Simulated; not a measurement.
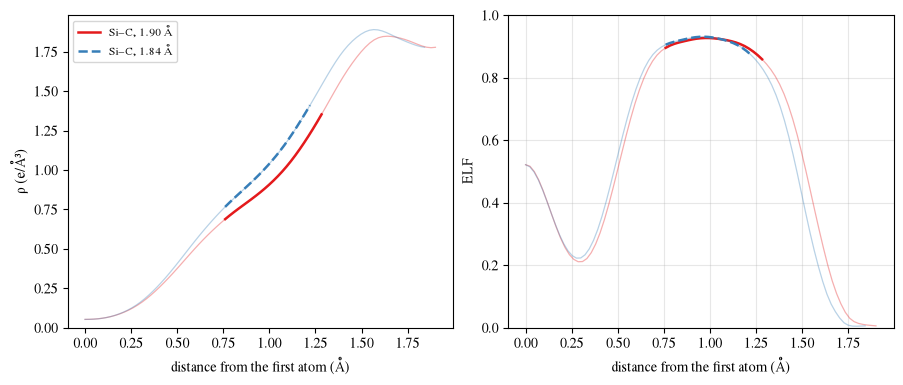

SiC. Valence charge density (pseudo) and electron localisation function along straight lines between neighbouring atoms. Thin, pale parts lie inside the atomic spheres.

Space group Imm2; changed on purpose from its base cell (mode 6 frozen in at -0.036 Å, equal normal strain along x, y and z -0.0083); not relaxed (largest force 1.0 eV/Å); computed pressure about 6 GPa in this cell.

Theory: DFT PBEsol, scalar-relativistic, plane waves, PAW.

The density is the valence pseudo-density of a PAW calculation; it isn't the true density close to the nuclei.

```yaml
crystal:
  lattice:
    - [2.16031, 0.00000, -2.16031]
    - [-2.16031, 0.00000, -2.16031]
    - [0.00000, 4.32062, 0.00000]
  atoms:
    - { symbol: Si, position: [0.50000, 0.50000, 0.50353] }
    - { symbol: Si, position: [0.00000, 0.00000, 0.00353] }
    - { symbol: C, position: [0.50000, 0.00000, 0.24174] }
    - { symbol: C, position: [0.00000, 0.50000, 0.74174] }
```

What kind of bonding do the profiles show?

Si–C (1.90 Å): the density is about 0.86 e/Å³ at the midpoint; the ELF peaks at about 0.95 between the atoms (a shared electron pair).
Si–C (1.84 Å): ρ is about 0.94 e/Å³ halfway; the ELF peaks at about 0.95 between the atoms: a covalent bond.

Timing: the PBEsol single point behind this (2 atoms in its input) took 5.7 s of wall time on one thread of Intel Xeon Platinum 8259CL (Skylake/Cascade Lake), with a peak memory of 0.39 GiB. The command was `dft run input.yaml --threads 1 --pin off --max-ram 2048MiB --backend cpu --events-out ev --progress --plain --runs-dir out`. The host was shared, and the program was a development build.
